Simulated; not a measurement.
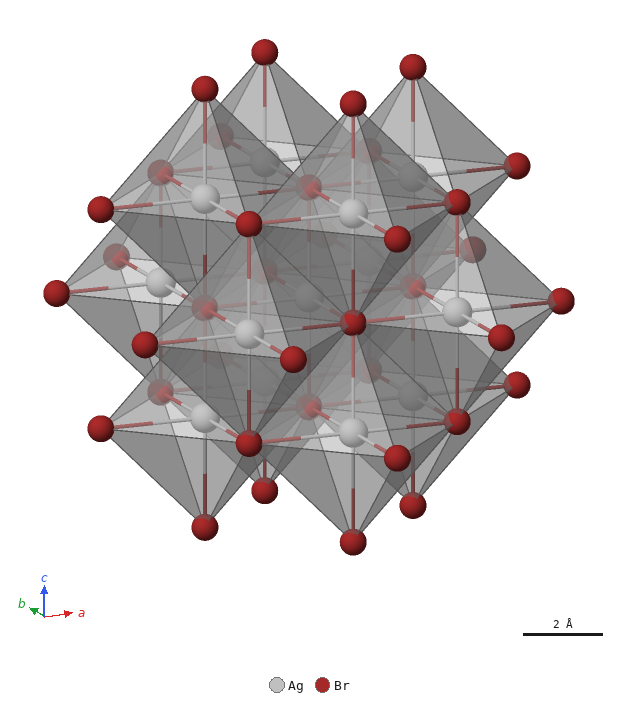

Figure 1. The input geometry (polyhedral view of the cell 4 times as large as that of the calculation, set on its symmetry axes, seen slightly off an axis; polyhedra are completed across the faces of the cell).

Single-point calculation of AgBr

The run: single-point calculation of AgBr (Fm-3m, 2 atoms in the cell). Method and program: DFT, r2SCAN, plane waves, PAW, Ueff = 4 eV on Ag d, spin-polarised.

The structure derives from an entry of the Crystallography Open Database.

Log:
```
Ag: projections on atomic orbitals take those of the free atom [Ar 3d10] 4s2 4p6 4d10 5s1, of charge +0.00 (hamiltonian.pseudopotentials.projection_atoms); the dataset's partial waves leave at most 1.2e-5 of an orbital's norm unspanned inside its sphere
Br: projections on atomic orbitals take those of the free atom [Ar 3d10] 4s2 4p5, of charge +0.00 (hamiltonian.pseudopotentials.projection_atoms); the dataset's partial waves leave at most 2.8e-6 of an orbital's norm unspanned inside its sphere
Engine: dft, x86_64-unknown-linux-gnu
Pseudopotentials: kind: paw
Pseudopotential: Ag, paw, valence charge 19, recommended cutoff 500 eV (meta_gga), Ag.paw
Pseudopotential: Br, paw, valence charge 7, recommended cutoff 500 eV (meta_gga), Br.paw
Functional definition: r2SCAN
  parameter k0 = 0.174
  parameter k1 = 0.065
  parameter a1 = 4.9479
  exchange = r2scan_x(k0 = k0, k1 = k1, a1 = a1)
  correlation = r2scan_c
Crystal: 2 atoms, lattice volume = 48.078 Å³
Basis set: ecut = 500 eV, 1243 PW (Γ), exchange–correlation on 120×120×120 points (64 copies of the dense FFT grid, shifted against one another)
Bands: 18, of which v1, the nominal top of the filled ones, is band 13 counted from 1 (12 counted from 0)
Symmetry: 48 space group operations
Space group: Fm-3m (ITA 225), of the structure as read, at distance tolerance 3.6e-5 Å
Magnetic group: BNS 225.116 (UNI 1618), of the structure as read, at distance tolerance 3.6e-5 Å
k-points: 47 of 1000
Non-local potential: Ag, projectors of the file, l = 0: 3, l = 1: 2, l = 2: 2, l = 3: 1
Non-local potential: Br, projectors of the file, l = 0: 2, l = 1: 2, l = 2: 2
PAW form: soft (Blöchl's): semilocal exchange-correlation on the pseudo side does not see the compensation charge
PAW frozen core: Ag, regenerated for the run's functional (the file was generated under x = pbe(κ = 0.804, μ = 0.2195149727645171), c = pbe(β = 0.06672455060314922))
PAW frozen core: Br, regenerated for the run's functional (the file was generated under x = pbe(κ = 0.804, μ = 0.2195149727645171), c = pbe(β = 0.06672455060314922))
PAW one-centre angular grid: Ag, 590 points (default); XC on 160 Gauss nodes
PAW one-centre angular grid: Br, 302 points (default); XC on 160 Gauss nodes
Initial density: superposition of atomic densities (chi_scale 0.1, normalization cell, long waves kept (reshape's long-wave potential 0.00 eV rms))
Starting moments: Σ|m| = 0.4 μB on 2 of 2 sites
Initial wavefunctions: pseudopotential atomic-orbital guess
Functional: x = r2scan, c = r2scan; τ floored in thin density (d = 2e-4 eV/Å³)
SCF iter   1: F=—  HF=-10398.023413 eV  |F-HF|=—  |Δ(HF+E_count)|=         —  Δρ=2.97e-2 (↑1.79e-2 ↓2.97e-2)  dr2=1.15e0  dr2_τ=4.17e-3  dr2_m=3.71e-2  M=0.000 μB ∫|m|=0.037 μB  β_m=0.30  ethr=3.10e-3  ⟨swp⟩=5.9  Hψ=8374  notcnv=0
preconditioner: auto → none  [insulator: Δε(μ)=1.583 eV  Ē_g=13.789 eV  σ=0.050 eV  W_gap=1.00  n_scr=14 (ndim 8)  ℏωp=22.7 eV  f_vac=0.009  D(μ)=0.00/eV (n_scr^D=0)  ε∞_Penn≈3.7]
SCF iter   2: F=—  HF=-10397.659828 eV  |F-HF|=—  |Δ(HF+E_count)|=   3.64e-1  Δρ=1.11e-2 (↑7.91e-3 ↓1.11e-2)  dr2=7.36e-2  dr2_τ=4.64e-3  dr2_m=1.89e-2  M=0.000 μB ∫|m|=0.025 μB  β_m=0.30  ethr=3.10e-3  ⟨swp⟩=3.1  Hψ=3679  notcnv=0  defer=94  κ⁻¹=1.0e0(r=1)
SCF iter   3: F=—  HF=-10397.652724 eV  |F-HF|=—  |Δ(HF+E_count)|=   7.10e-3  Δρ=6.75e-3 (↑6.75e-3 ↓5.68e-3)  dr2=9.55e-3  dr2_τ=8.04e-4  dr2_m=9.59e-3  M=0.000 μB ∫|m|=0.020 μB  β_m=0.30  ethr=2.83e-4  ⟨swp⟩=3.4  Hψ=3600  notcnv=0  defer=94  κ⁻¹=3.0e-3(r=2)
SCF iter   4: F=—  HF=-10397.657417 eV  |F-HF|=—  |Δ(HF+E_count)|=   4.69e-3  Δρ=3.49e-3 (↑3.23e-3 ↓3.49e-3)  dr2=1.75e-4  dr2_τ=6.19e-5  dr2_m=4.90e-3  M=0.000 μB ∫|m|=0.016 μB  β_m=0.30  ethr=3.67e-5  ⟨swp⟩=3.0  Hψ=3186  notcnv=0  defer=94  κ⁻¹=5.8e-5(r=3)
SCF iter   5: F=—  HF=-10397.658964 eV  |F-HF|=—  |Δ(HF+E_count)|=   1.55e-3  Δρ=2.44e-3 (↑2.44e-3 ↓2.35e-3)  dr2=4.34e-5  dr2_τ=3.06e-5  dr2_m=2.52e-3  M=0.000 μB ∫|m|=0.013 μB  β_m=0.30  ethr=6.73e-7  ⟨swp⟩=2.0  Hψ=2806  notcnv=0  defer=94
Mixer restart at iter 5: flushing history
spin-set hold released at iteration 5 (site moments contracting): the magnetisation degrees of freedom join the quasi-Newton model from the next iteration; the mixer history was flushed
SCF iter   6: F=—  HF=-10397.659681 eV  |F-HF|=—  |Δ(HF+E_count)|=   7.17e-4  Δρ=1.72e-3 (↑1.72e-3 ↓1.72e-3)  dr2=1.21e-5  dr2_τ=1.64e-5  dr2_m=1.30e-3  M=0.000 μB ∫|m|=0.010 μB  β_m=0.30  ethr=1.67e-7  ⟨swp⟩=2.0  Hψ=2068  notcnv=0  defer=94  κ⁻¹=1.0e0(r=1)
SCF iter   7: F=—  HF=-10397.660417 eV  |F-HF|=—  |Δ(HF+E_count)|=   7.37e-4  Δρ=1.09e-4 (↑9.90e-5 ↓1.09e-4)  dr2=2.20e-6  dr2_τ=2.52e-7  dr2_m=4.51e-6  M=0.000 μB ∫|m|=0.003 μB  β_m=0.30  ethr=4.67e-8  ⟨swp⟩=2.0  Hψ=2820  notcnv=0  defer=94  κ⁻¹=3.6e-3(r=2)
SCF iter   8: F=—  HF=-10397.660422 eV  |F-HF|=—  |Δ(HF+E_count)|=   4.50e-6  Δρ=5.83e-5 (↑5.83e-5 ↓4.95e-5)  dr2=1.82e-7  dr2_τ=5.30e-8  dr2_m=1.22e-6  M=0.000 μB ∫|m|=0.002 μB  β_m=0.30  ethr=8.48e-9  ⟨swp⟩=2.1  Hψ=2410  notcnv=0  defer=94  κ⁻¹=4.2e-4(r=3)
SCF iter   9: F=—  HF=-10397.660426 eV  |F-HF|=—  |Δ(HF+E_count)|=   3.81e-6  Δρ=3.35e-5 (↑3.35e-5 ↓3.09e-5)  dr2=3.65e-8  dr2_τ=1.67e-8  dr2_m=4.41e-7  M=0.000 μB ∫|m|=0.001 μB  β_m=0.30  ethr=3.85e-10  ⟨swp⟩=4.7  Hψ=5549  notcnv=0  κ⁻¹=9.9e-5(r=4)
iter 10 did not close the SCF: its close was put off for a magnetic moment that had not settled (scf_convergence_deferred on its scf_iter line)
SCF iter  10: F=-10397.660428 eV  HF=-10397.660428 eV  |F-HF|=2.21e-8  |Δ(HF+E_count)|=   2.22e-6  Δρ=6.08e-6 (↑5.09e-6 ↓6.08e-6)  dr2=9.15e-9  dr2_τ=5.92e-10  dr2_m=9.55e-9  M=0.000 μB ∫|m|=0.000 μB  β_m=0.30  ethr=1.41e-10  ⟨swp⟩=4.9  Hψ=5754  notcnv=0  κ⁻¹=2.4e-6(r=5)
iter 11 did not close the SCF: its close was put off for a magnetic moment that had not settled (scf_convergence_deferred on its scf_iter line)
SCF iter  11: F=-10397.660428 eV  HF=-10397.660428 eV  |F-HF|=2.92e-9  |Δ(HF+E_count)|=   2.85e-8  Δρ=2.53e-6 (↑2.53e-6 ↓2.08e-6)  dr2=1.44e-9  dr2_τ=5.98e-11  dr2_m=1.79e-9  M=0.000 μB ∫|m|=0.000 μB  β_m=0.30  ethr=3.52e-11  ⟨swp⟩=1.9  Hψ=5194  notcnv=0  κ⁻¹=6.1e-7(r=6)
iter 12 did not close the SCF: its close was put off for a magnetic moment that had not settled (scf_convergence_deferred on its scf_iter line)
SCF iter  12: F=-10397.660428 eV  HF=-10397.660428 eV  |F-HF|=5.29e-10  |Δ(HF+E_count)|=   3.50e-9  Δρ=1.11e-6 (↑1.11e-6 ↓7.83e-7)  dr2=1.93e-10  dr2_τ=1.34e-11  dr2_m=3.62e-10  M=0.000 μB ∫|m|=0.000 μB  β_m=0.30  ethr=5.54e-12  ⟨swp⟩=1.0  Hψ=4700  notcnv=0  κ⁻¹=1.9e-7(r=7)
iter 13 did not close the SCF: its close was put off for a magnetic moment that had not settled (scf_convergence_deferred on its scf_iter line)
SCF iter  13: F=-10397.660428 eV  HF=-10397.660428 eV  |F-HF|=6.55e-11  |Δ(HF+E_count)|=  6.98e-10  Δρ=3.57e-7 (↑2.54e-7 ↓3.57e-7)  dr2=8.04e-12  dr2_τ=1.04e-12  dr2_m=3.90e-11  M=0.000 μB ∫|m|=0.000 μB  β_m=0.30  ethr=1.00e-12  ⟨swp⟩=1.0  Hψ=4700  notcnv=0  κ⁻¹=1.2e-8(r=8)
SCF iter  14: F=-10397.660428 eV  HF=-10397.660428 eV  |F-HF|=2.18e-11  |Δ(HF+E_count)|=  5.46e-11  Δρ=2.09e-7 (↑1.32e-7 ↓2.09e-7)  dr2=3.65e-12  dr2_τ=3.22e-13  dr2_m=1.21e-11  M=0.000 μB ∫|m|=0.000 μB  ethr=1.00e-12  ⟨swp⟩=1.0  Hψ=3666  notcnv=0
SCF 1 converged in 14 iterations: F = -10397.660428 eV  dr2 = 3.65e-12
  greatest PAW one-centre occupation: 1.003 electrons in one spin orbital (limit 2), on the Ag atom at site 0 (counted from 0), in its partial waves of l = 1
```

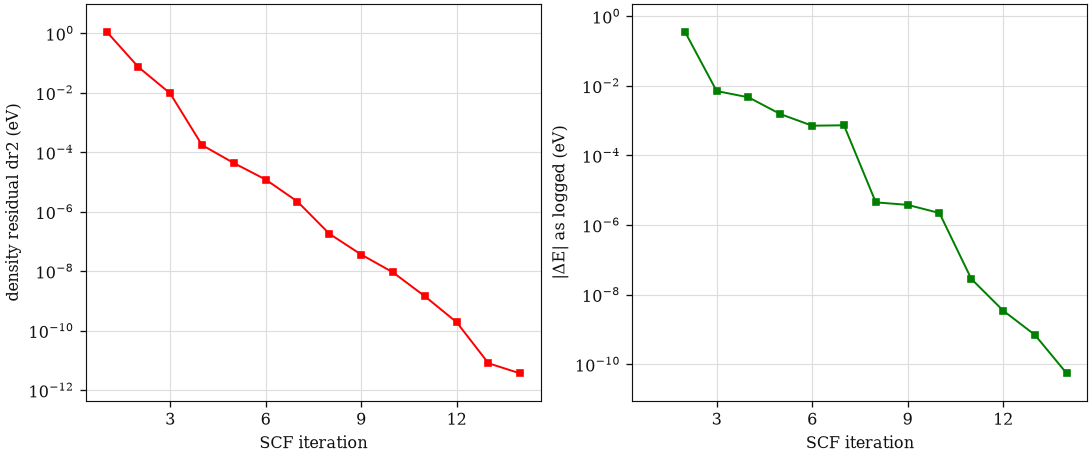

Figure 2. Convergence of the self-consistent field: density residual dr2 and size of the energy change against the SCF iteration. The residual falls at every step.

```
WARN: the starting moments were not kept: the SCF closed with an absolute magnetisation of 2.3e-6 μB, where they sum to 0.4 μB in size (2 sites). That is at most 0.1 of that sum. Measured as dr2_m measures the in/out step, that magnetisation stands 1.2e-12 eV from none, at or under the dr2_threshold of 1.0e-7 eV: it is no larger than a step whose dr2_m would equal this threshold. The system may hold no moment; this SCF shows only that its start led to no more than that. To try another start: raise the starting moments (crystal.atoms[].spin, magnetization.per_species, magnetization.initial_magnetization, or on a non-collinear deck that types none of these the spinor_matrix: blocks that start its atoms; where the total moment is fixed, keep their sum and leave initial_magnetization as it is; typed ones take the place of any that the run laid by itself, positive ones on a crystal's lanthanoids without a Hubbard term where scf.initial_density.shell_occupations: [] is typed) or, if the notice of its spin-set hold's release reads "site moments contracting" or "site moments show no strong build", lengthen the hold (scf.mixing.spin_hold: { on: { confirm: 4 } }). Each may lead to a state that holds a moment. A second SCF, from the converged charge density, with the starting moments and any scf.initial_density.shell_occupations laid on it anew, would have followed, and was not run: the deck does not ask for one (magnetization.retry_lost_moments is false, the default). To let it run, set magnetization.retry_lost_moments: true and run the deck again, where that key's refused combinations let it; where memory then withholds it, that run's warning says so.
this state was not tested for a lower state beside it, because the mixer in use, unlike msr1, does not test its closes by its own steps (another_mixer; see scf.mixing.algorithm and scf.lower_state_search)
SCF converged after 14 iterations
Magnetization: 0.0000 μB (13.0000 up, 13.0000 down)
Absolute magnetization: 0.0000 μB (∫|ρ↑−ρ↓|, with the PAW one-centre terms)
Spin contamination: 0.0000 ħ² per cell (⟨S²⟩ above its minimum at these occupations)
Per-site moments (μB) at R_I (Å): [(-2.430817733356703e-7, 1.19049592501125), (7.000012145450136e-7, 1.19049592501125)]
Free energy (F): -10397.660428 eV
Harris-Foulkes:  -10397.660428 eV  (|F-HF|=2.18e-11)
Internal energy: -10397.660428 eV  (E = F + TS)
E sigma→0 (E₀):  -10397.660428 eV
Fermi energy:    7.952969 eV
--- Per-component energies (eV) ---
  E_band       = -409.242577
  E_kinetic    = 663.268143
  E_local      = -3357.227242  (includes V_loc(G=0)·N_el)
  E_nonlocal   = 155.619570
  E_hartree    = 1471.616460
  E_xc         = -427.269313
  E_vxc        = -374.279683  (∫ρ·V_xc dr)
  E_hubbard    = 0.045332  (on-site DFT+U / exact-exchange correction)
  E_vhub       = -19.863842  (the Hubbard potential's part of the band-sum identity)
  E_paw        = -6196.720542  (= ΣΔE_a)
  E_vpaw       = -444.205827  (= ΣTr[D̂ρ^β])
  E_aug_tail   = 0.000049  (compensation charges beyond the density's cutoff)
  E_vtau       = 24.213374  (kinetic-family band-sum trace: ∫τ·v_τ [+ j·A + Jᵃ·Aᵃ] dr)
  E_ewald      = -2706.325381
  E_core_change = -0.667504  (= ΣΔE_core)
  E_smearing   = -0.000000  (= −TS)
  E_closure    = 0.000000  (closes the sum)
  Σ components = -10397.660428   (vs F -10397.660428, Δ=0.00e0)
--- Forces (eV/Å), atoms counted from 1 ---
  atom   1  Ag     0.00000000    -0.00000000     0.00000000
  atom   2  Br    -0.00000000    -0.00000000    -0.00000000
  max |Σ_I F_I| component: 1.16e-28 eV/Å
--- Stress (GPa, compression-positive) ---
        0.842416       0.000000      -0.000000
        0.000000       0.842416       0.000000
        0.000000      -0.000000       0.842416
  P = ⅓ Tr σ = 0.8424 GPa (8.424 kbar)
Occupation matrices written to [file]
```

This output came from the following input.

Input:
```yaml
crystal:
  lattice:
    - [0.0, 2.8860507273, 2.8860507273]
    - [2.8860507273, 0.0, 2.8860507273]
    - [2.8860507273, 2.8860507273, 0.0]
  atoms:
    - { symbol: Ag, position: [0.5, 0.5, 0.5], spin: 0.2 }
    - { symbol: Br, position: [0.0, 0.0, 0.0], spin: 0.2 }
basis:
  ecutwfc: 500
  ecutrho_ratio: 4
kpoints:
  mp_grid: { grid: [10, 10, 10] }
hamiltonian:
  xc: r2scan
  hubbard: { sites: [{ species: Ag, l: d, u_eff: 4.0 }], double_counting: fll }
scf:
  occupations: { method: gaussian, width: 0.05 }
output:
  forces: true
  stress: true
magnetization:
  spin_polarized: true
```

Launched with:
```bash
dft run input.yaml --threads 4 --pin off --max-ram 9216MiB --backend cpu --events-out ev --progress --plain --runs-dir out
```

Summary:

- outcome: converged
- space group (tolerance 0.01 Å): Fm-3m (225)
- electrons treated: 26
- free energy: −10397.6604 eV
- Fermi energy: 7.953 eV
- net moment of the cell: 0.00 μB
- integrated absolute moment: 0.00 μB
- pressure: 0.84 GPa
- largest force (length of the vector): under 0.001 eV/Å
- hardware: 4 threads of Intel Xeon @ 2.50GHz (Skylake/Cascade Lake), 189 GiB of memory available, shared host
- wall time: 10 s (CPU time 34 s)
- peak memory: 0.57 GiB

Notes:

Settings chosen away from the usual ones: magnetization = {"spin_polarized": true}, hamiltonian.hubbard = {"sites": [{"species": "Ag", "l": "d", "u_eff": 4.0}], "double_counting": "fll"}. Warnings of the run: some starting moments were not kept; the state was not tested for a lower one.
